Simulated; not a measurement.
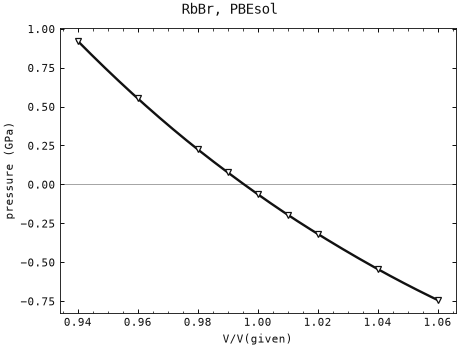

The plot gives the computed pressure against V/V(given) for RbBr, space group Fm-3m (No. 225).

Cell as given: a = 4.847 Å, b = 4.847 Å, c = 4.847 Å, α = 60.00°, β = 60.00°, γ = 60.00°; 2 atoms.

How it was computed, with an electronic-structure code: periodic Kohn-Sham DFT of a crystal at fixed atoms, scaled to the stated factor times the given cell; pressure positive in compression. Level: PBEsol.

- method: frozen-core PAW
- relativity: scalar
- k mesh: 7×7×7
- occupations: Fermi–Dirac
- smearing width: 0.03 eV
- wave cutoff: 420 eV
- PAW set: soft_2

V(given) is 40.27 Å³/atom.

The numbers behind the figure:

```
V/V(given)  pressure (GPa)
      0.94           0.921
      0.96           0.552
      0.98           0.225
      0.99           0.077
      1.00          -0.063
      1.01          -0.195
      1.02          -0.318
      1.04          -0.544
      1.06          -0.743
```

Limits of the calculation: PAW files made with PBE.

Cost: 9 timed runs behind this (inputs of 2 atoms) needed 1.5 to 11 s of wall time each (median 1.5 s), on one thread of Intel Xeon 6975P-C (Granite Rapids). The hosts were shared, so the times are rough. The program was a development build.
